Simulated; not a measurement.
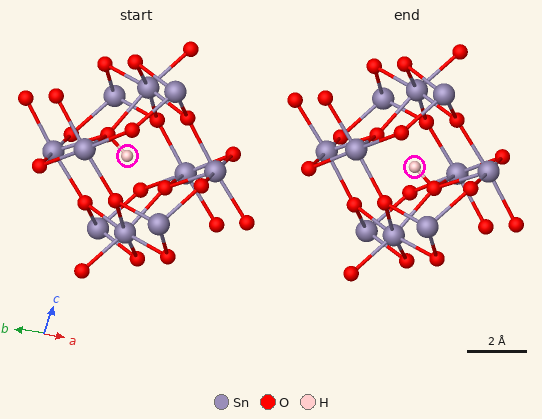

The two relaxed end points of a path for a defect cell of composition Sn4HO8 (13 atoms in the cell). A ball-and-stick model of the atoms within 4.6 Å of the middle of the path, seen from a free direction. The moving atom is ringed, with any periodic copies. Bonds to atoms that aren't drawn are left out.

Computed with an electronic-structure code, DFT PBE, scalar-relativistic, plane waves, PAW.

The input:
```yaml
crystal:
  lattice:
    - [0.0, 4.8271903414, -3.2381522502]
    - [0.0, -4.8271903414, -3.2381522502]
    - [-4.8271903414, 0.0, 3.2381522502]
  atoms:
    - { symbol: Sn, position: [0.2738697524, 0.7582053654, 0.534529786] }
    - { symbol: Sn, position: [0.7410365872, 0.243106222, 0.4865914617] }
    - { symbol: Sn, position: [0.0029666695, 0.0089612941, 2.51651e-05] }
    - { symbol: Sn, position: [0.4885632661, 0.4946231508, -2.51651e-05] }
    - { symbol: O, position: [0.5718182158, 0.7805744647, 0.8548058212] }
    - { symbol: O, position: [0.0465016243, 0.2998638428, 0.8488507187] }
    - { symbol: O, position: [0.9600430112, 0.6941221538, 0.1566691893] }
    - { symbol: O, position: [0.4404568073, 0.2228959243, 0.1657590849] }
    - { symbol: O, position: [0.4753464779, 0.1946274381, 0.674469826] }
    - { symbol: O, position: [-0.0225798325, 0.6966701003, 0.6745028708] }
    - { symbol: O, position: [0.534010315, 0.8051808601, 0.3418412353] }
    - { symbol: O, position: [0.0342520056, 0.3053725619, 0.3418779609] }
    - { symbol: H, position: [0.9790739539, 0.5472183597, 1.0287974381] }
basis:
  ecutwfc: 420
  xc_grid: 2
kpoints:
  mp_grid: { grid: [3, 3, 3], shift: [0.0, 0.0, 0.0] }
hamiltonian:
  xc: pbe
scf:
  occupations: { method: gaussian, width: 0.02 }
output:
  forces: true
neb:
  images: 3
  f_tol: 0.05
  max_iterations: 70
  order_check: false
  final_atoms:
    - { symbol: Sn, position: [0.2589634128, 0.756893778, 0.5134085383] }
    - { symbol: Sn, position: [0.7261302476, 0.2417946346, 0.465470214] }
    - { symbol: Sn, position: [-0.0029666695, -0.0089612941, -2.51651e-05] }
    - { symbol: Sn, position: [0.5114367339, 0.5053768492, 2.51651e-05] }
    - { symbol: O, position: [0.5595431927, 0.7771040757, 0.8342409151] }
    - { symbol: O, position: [0.0399569888, 0.3058778462, 0.8433308107] }
    - { symbol: O, position: [0.9534983757, 0.7001361572, 0.1511492813] }
    - { symbol: O, position: [0.4281817842, 0.2194255353, 0.1451941788] }
    - { symbol: O, position: [0.465989685, 0.1948191399, 0.6581587647] }
    - { symbol: O, position: [-0.0342520056, 0.6946274381, 0.6581220391] }
    - { symbol: O, position: [0.5246535221, 0.8053725619, 0.325530174] }
    - { symbol: O, position: [0.0225798325, 0.3033298997, 0.3254971292] }
    - { symbol: H, position: [1.0209260461, 0.4527816403, 0.9712025619] }
```

Run as
```bash
dft run input.yaml --threads 4 --pin off --max-ram 10240MiB --backend cpu --events-out ev --progress --plain --runs-dir out
```

What barrier does the band find between them, and by what path?

The barrier is about 0.161 eV in both directions, with image 2 at the top; the ends have the same energy. The H atom travels furthest, 0.71 Å from end to end, along [1 −2 −1], on a straight line. At the highest image its nearest neighbour (O) is 1.25 Å away, against 1.01 Å at the start, and the surrounding atoms stand up to 0.13 Å off the mean of their end positions. Breaking: H–O (1.01 → 1.75 Å). Forming: H–O (1.75 → 1.01 Å). The band converged in 5 iterations. The largest component of the band force went from 1.8 to 0.046 eV/Å. The climbing image converged on the top of the path. Its curvatures weren't checked.

Energies of the converged images:

| image | path (Å) | E (eV) |
| --- | --- | --- |
| 0 | 0.00 | 0.000 |
| 1 | 0.22 | 0.049 |
| 2 | 0.44 | 0.161 |
| 3 | 0.67 | 0.049 |
| 4 | 0.89 | 0.000 |

The geometry at the top of the path:

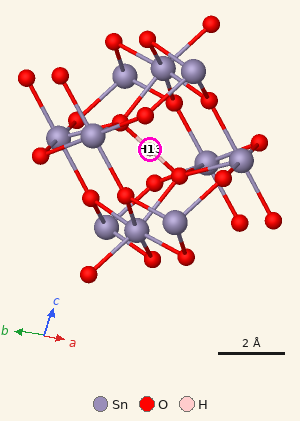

Limits of the set-up: the cell has an odd number of electrons but was run without spin polarisation; the periodic images lie only 5.8 Å apart, so the values are limited by the cell's size.

Cost: 110 s on 4 threads of Intel(R) Xeon(R) Platinum 8259CL CPU @ 2.50GHz (Skylake/Cascade Lake) (shared host), peak memory 0.99 GiB.
